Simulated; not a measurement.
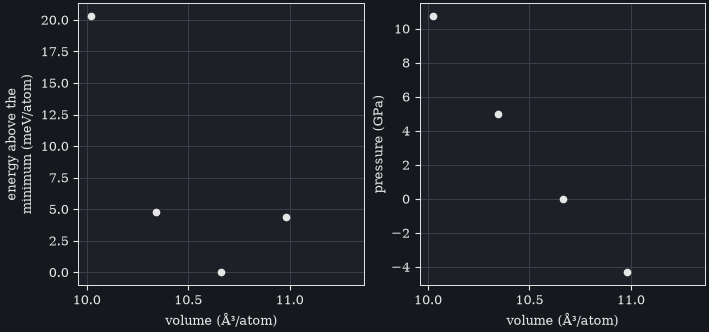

Plotted: energy above the minimum and pressure against volume for CuO, space group Cccm (No. 66).

The given structure:
```cif
data_structure
_symmetry_space_group_name_H-M 'P 1'
_symmetry_Int_Tables_number 1
_cell_length_a 2.8941
_cell_length_b 2.8940
_cell_length_c 5.0924
_cell_angle_alpha 89.962
_cell_angle_beta 89.963
_cell_angle_gamma 89.835
_cell_volume 42.65
loop_
_atom_site_label
_atom_site_type_symbol
_atom_site_fract_x
_atom_site_fract_y
_atom_site_fract_z
_atom_site_occupancy
Cu1 Cu 0.50000 0.00000 0.50000 1
Cu2 Cu 0.00000 0.50000 0.00000 1
O1 O 0.00026 0.99974 0.25000 1
O2 O 0.99974 0.00026 0.75000 1
```

Computed with an electronic-structure code: third-order Birch-Murnaghan fit to density functional energies at scaled volumes of the given relaxed cell, shape and atoms relaxed at each volume (as far as symmetry leaves them free); energies count from the fitted minimum; plane waves with PAW datasets, Γ-centred k mesh. Level: PBEsol, no spin polarisation.

```csv
setting,value
wave cutoff,420 eV
k mesh,14×14×8
occupations,Gaussian
smearing width,0.1 eV
```

The point at volume 11.303 Å³/atom is left out of the plot. What does the calculation give there?

| volume (Å³/atom) | energy above the minimum (meV/atom) | pressure (GPa) |
| --- | --- | --- |
| 11.303 | 16.7 | −8.00 |

Limits of the calculation: no spin polarisation, a magnetic state may lie lower.

Wall times with 4 atoms in the input, where recorded: PBEsol fixed-volume relaxation (4 runs), 2.8 to 3.2 min each on one thread of virtual AMD Turin (Zen 5); PBEsol cell relaxation, 4.4 min on one thread of Intel Xeon Platinum 8488C (Sapphire Rapids). This isn't a like-for-like benchmark. The hosts were shared, so the times are rough. The program was a development build.
